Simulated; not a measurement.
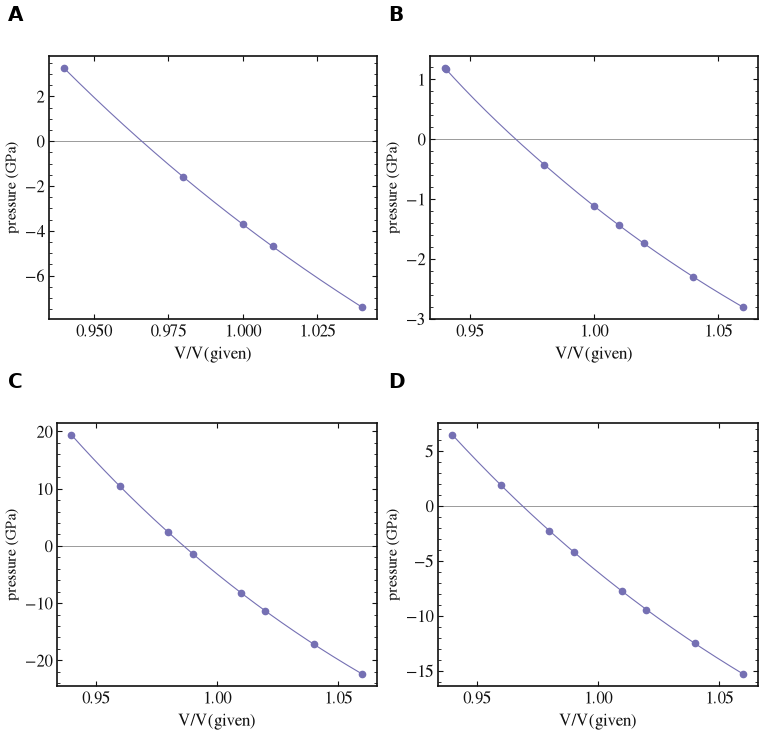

Each panel shows the pressure against V/V(given) for one of these solids: Hf, P6_3/mmc (No. 194), 22.4 Å³/atom; Mg, P6_3/mmc (No. 194), 23.2 Å³/atom; Ta, Fm-3m (No. 225), 18.8 Å³/atom; TaN, P-6m2 (No. 187), 10.8 Å³/atom.

Computed with an electronic-structure code: periodic Kohn-Sham DFT of a crystal at fixed atoms, scaled to the stated factor times the given cell; pressure positive in compression, energy less spherical unpolarised free atoms. Level: PBEsol.

Match the panels to the solids.

Answer. A is Hf (pressure from −7.4 GPa to 3.3 GPa); B is Mg (pressure from −2.806 GPa to 1.191 GPa); C is TaN (pressure from −22.4 GPa to 19.4 GPa); D is Ta (pressure from −15.3 GPa to 6.5 GPa).

For Hf, limits of the calculation: field gradient without spin-orbit coupling on heavy atoms; no gap: field gradients move with the k mesh; no spin-orbit coupling on heavy atoms; the atomic fractions, and in a volume scan the shape, are frozen while scaling, which makes layered, chain and framework solids too stiff.

For Mg, limits of the calculation: PAW files made with PBE; no gap: field gradients move with the k mesh; the atomic fractions, and in a volume scan the shape, are frozen while scaling, which makes layered, chain and framework solids too stiff.

For Ta, limits of the calculation: no spin-orbit coupling on heavy atoms.

For TaN, limits of the calculation: PAW files made with PBE; field gradient without spin-orbit coupling on heavy atoms; no gap: field gradients move with the k mesh; no spin-orbit coupling on heavy atoms; the atomic fractions, and in a volume scan the shape, are frozen while scaling, which makes layered, chain and framework solids too stiff.

Time and hardware: 29 timed runs behind this took 2.2 to 26 s of wall time each (median 5.2 s), on one thread of Arm Neoverse V2 or Intel Xeon Platinum 8488C (Sapphire Rapids). Launch command: `dft run input.yaml --threads 1 --pin off --max-ram 3072MiB --backend cpu --events-out ev --progress --plain --runs-dir out`. The hosts were shared, so the times are rough. The program was a development build.
